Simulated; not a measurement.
# Ti: single-point calculation (part 2 of 2)

The same run, continued: Ti (slab, 12 atoms in the cell); DFT PBE+D3(BJ), scalar-relativistic, plane waves, PAW, PAW set soft_1, no spin polarisation; cutoff 420 eV, 5×6×1 k-mesh, Gaussian smearing of 0.1 eV. The structure derives from an entry of the Crystallography Open Database.

Geometry of the input (Å; fractional positions):
```
5.7724  0.0000  0.0000
0.0000  4.5740  0.0000
0.0000  0.0000  24.6019
Ti 0.0000  0.7500  0.1626
Ti 0.5000  0.7500  0.1626
Ti 0.2500  0.2500  0.1965
Ti 0.7500  0.2500  0.1965
Ti 0.2500  0.7500  0.2642
Ti 0.7500  0.7500  0.2642
Ti 0.0000  0.2500  0.2980
Ti 0.5000  0.2500  0.2980
Ti 0.0000  0.7500  0.3632
Ti 0.5000  0.7500  0.3632
Ti 0.2500  0.2500  0.3964
Ti 0.7500  0.2500  0.3964
```

**Output, continued**
```
  k-point 0: bands = ["-55.1682", "-55.1354", "-55.1105", "-55.0749", "-54.9570", "-54.8729", "-54.8546", "-54.8414", "-54.8244", "-54.8108", "-54.8107", "-54.7731", "-31.6640", "-31.6491", "-31.6249", "-31.6243", "-31.6079", "-31.5811", "-31.5220", "-31.5083", "-31.4338", "-31.3604", "-31.3537", "-31.3534", "-31.3269", "-31.3240", "-31.3064", "-31.3051", "-31.2923", "-31.2729", "-31.1874", "-31.1642", "-31.1359", "-31.1297", "-31.1156", "-31.0460", "-31.0259", "-31.0200", "-30.9980", "-30.9725", "-30.9542", "-30.9454", "-30.9397", "-30.9232", "-30.9068", "-30.9040", "-30.8476", "-30.8261", "-4.0139", "-2.6643", "-1.2708", "-0.6561", "-0.5928", "-0.5845", "-0.3969", "-0.2438", "-0.2152", "-0.2095", "-0.1530", "0.0150", "0.0742", "0.5742", "0.5813", "0.7458", "0.7470", "0.9165", "0.9199", "1.1056", "1.1741", "1.2626", "1.7379", "1.9422", "2.0709", "2.1555", "2.1731", "2.1788", "2.2498", "2.3266", "2.3702", "2.4269", "2.4893", "2.6732", "2.7287", "2.7421", "2.7841", "2.8284", "2.8305"]
  k-point 1: bands = ["-55.1654", "-55.1323", "-55.1105", "-55.0749", "-54.9499", "-54.8697", "-54.8583", "-54.8374", "-54.8289", "-54.8162", "-54.8140", "-54.7771", "-31.6721", "-31.6504", "-31.6274", "-31.6139", "-31.6050", "-31.5498", "-31.5420", "-31.5345", "-31.4518", "-31.4516", "-31.4352", "-31.3835", "-31.3576", "-31.2680", "-31.2655", "-31.2573", "-31.2305", "-31.2013", "-31.1974", "-31.1550", "-31.1273", "-31.1234", "-31.1129", "-31.0210", "-31.0076", "-30.9969", "-30.9953", "-30.9935", "-30.9646", "-30.9541", "-30.9496", "-30.9351", "-30.9120", "-30.8952", "-30.8791", "-30.8355", "-3.7789", "-2.4690", "-1.2339", "-0.7426", "-0.7308", "-0.7223", "-0.3511", "-0.3241", "-0.2907", "-0.1464", "0.0525", "0.0839", "0.3411", "0.5452", "0.5516", "0.8768", "0.8798", "0.8933", "1.0252", "1.0315", "1.0347", "1.2468", "1.8328", "1.8459", "1.8921", "1.9711", "2.2348", "2.2626", "2.3210", "2.3534", "2.4681", "2.5447", "2.5867", "2.6424", "2.6442", "2.6870", "2.7513", "2.8499", "2.8600"]
  k-point 2: bands = ["-55.1596", "-55.1259", "-55.1104", "-55.0748", "-54.9303", "-54.8718", "-54.8616", "-54.8388", "-54.8270", "-54.8256", "-54.8220", "-54.7874", "-31.6877", "-31.6706", "-31.6317", "-31.6264", "-31.5836", "-31.5836", "-31.5306", "-31.5154", "-31.4877", "-31.4723", "-31.4496", "-31.4452", "-31.4135", "-31.3307", "-31.2076", "-31.2063", "-31.1782", "-31.1336", "-31.1102", "-31.1068", "-31.0988", "-31.0793", "-31.0758", "-31.0684", "-31.0422", "-30.9943", "-30.9892", "-30.9890", "-30.9742", "-30.9645", "-30.9611", "-30.9534", "-30.9299", "-30.9152", "-30.8861", "-30.8599", "-3.1157", "-1.9287", "-1.2316", "-1.0941", "-0.8047", "-0.7870", "-0.4576", "-0.4105", "-0.4034", "-0.3728", "0.1080", "0.1160", "0.6382", "0.6700", "0.7190", "0.7499", "0.9179", "0.9554", "0.9633", "1.2946", "1.4118", "1.4311", "1.8153", "1.8850", "1.8861", "1.9584", "2.0055", "2.1853", "2.3166", "2.3482", "2.3796", "2.3914", "2.5382", "2.5528", "2.6442", "2.6804", "2.7405", "2.8590", "2.8721"]
  k-point 11: bands = ["-55.1407", "-55.1264", "-55.1062", "-55.0914", "-54.8919", "-54.8752", "-54.8707", "-54.8525", "-54.8326", "-54.8241", "-54.8176", "-54.8070", "-31.6576", "-31.6410", "-31.6316", "-31.6149", "-31.4999", "-31.4894", "-31.4883", "-31.4701", "-31.4585", "-31.4461", "-31.4119", "-31.4115", "-31.4104", "-31.3909", "-31.3235", "-31.3064", "-31.1914", "-31.1733", "-31.1532", "-31.1308", "-31.0675", "-31.0605", "-31.0600", "-31.0476", "-31.0254", "-31.0125", "-30.9947", "-30.9884", "-30.9883", "-30.9692", "-30.9682", "-30.9663", "-30.9427", "-30.9366", "-30.9248", "-30.9241", "-1.5619", "-1.5577", "-1.0941", "-1.0854", "-0.7226", "-0.7091", "-0.4861", "-0.4845", "0.0673", "0.0952", "0.4567", "0.4612", "0.9096", "0.9105", "0.9114", "0.9579", "1.0483", "1.0486", "1.2903", "1.3306", "1.3793", "1.4122", "1.4987", "1.5156", "1.6411", "1.6623", "1.8316", "1.8441", "1.8456", "1.8668", "2.0114", "2.0286", "2.0971", "2.1041", "2.2331", "2.2477", "2.4182", "2.4437", "2.5892"]
```

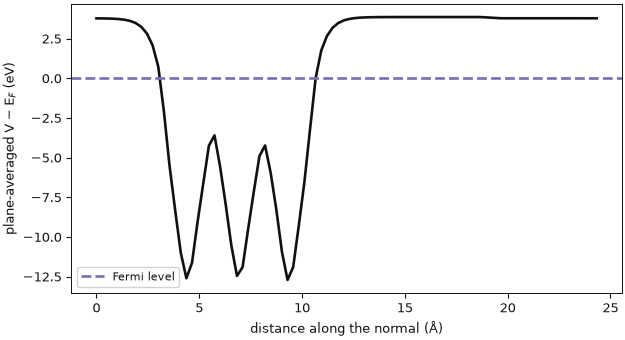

Figure 1. Plane average of the electrostatic potential energy of an electron across the cell, from the Fermi level. The vacuum level lies 3.87 eV above the Fermi level on the upper side and 3.79 eV on the lower.

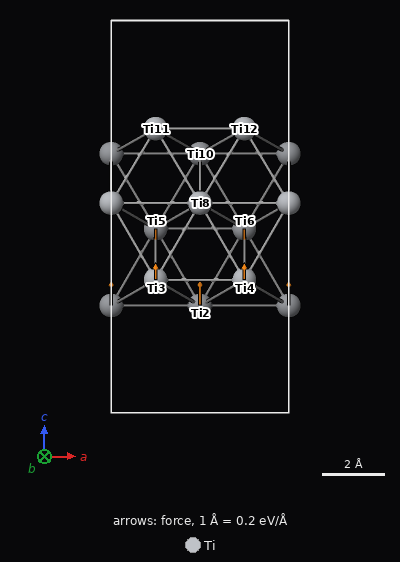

Figure 2. Forces on the atoms as orange arrows (ball-and-stick view of the cell of the calculation, with the vacuum cut short, along the b axis; atoms are numbered from 1 in the order of the input); the smallest are left out. The largest act on Ti5, Ti6 (0.31 eV/Å); Ti1, Ti2 (0.17 eV/Å); Ti3, Ti4 (0.12 eV/Å). The geometry is not a stationary point of this energy.

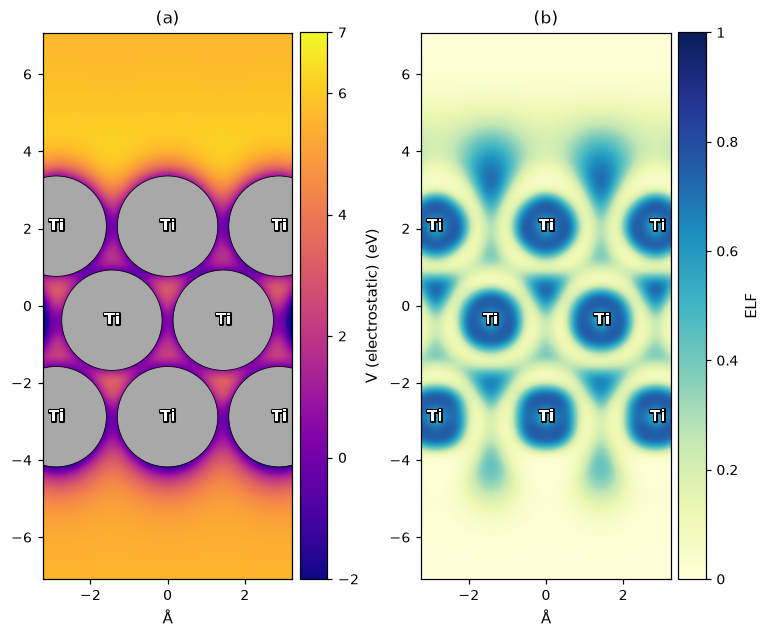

Figure 3. (a) electrostatic potential energy of an electron; (b) ELF on the (010) plane of the calculation cell, a cut from vacuum to vacuum. Grey discs, where drawn, cover atomic cores. The section cuts through Ti sites. Ti–Ti (2.89 Å): the ELF is about 0.20 at the midpoint; no localised pair between them. The strong features right at Ti lie inside the PAW spheres (semicore, d or f shells) and say nothing about bonding. The plotted fields are those of the smooth pseudo-waves, so they aren't physical inside the PAW spheres.

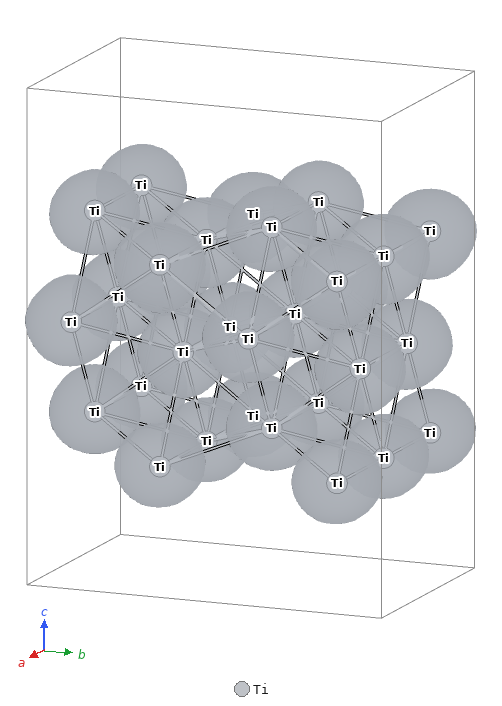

Figure 4. Isosurface of the valence pseudo-density at 0.3 e/Å³ (grey), seen slightly off an axis. Sticks mark near contacts. At this value the density breaks into separate islands; it holds about 80 % of the electrons treated as valence (semicore included). It is pinched off along the Ti–Ti (2.79 Å) and Ti–Ti (2.88 Å) contacts. On the grid the lowest density along these lines, outside the cores, is 0.22 e/Å³ (Ti–Ti, 2.79 Å) and 0.2 e/Å³ (Ti–Ti, 2.88 Å).

**Summary**

| quantity | value |
| --- | --- |
| outcome | converged |
| electrons treated | 144 |
| free energy | −29994.4754 eV |
| work function, top face | 3.87 eV |
| work function, bottom face | 3.79 eV |
| Fermi energy | 1.762 eV |
| gap on the k-point mesh | none (metallic) |
| work function (upper face) | 3.87 eV |
| largest force (length of the vector) | 0.313 eV/Å |
| wall time | 72 s (CPU time 4.5 min) |
| peak memory | 1.6 GiB |

**Remarks**

Warnings of the run: the exchange-correlation potential is rough where the density is thin.
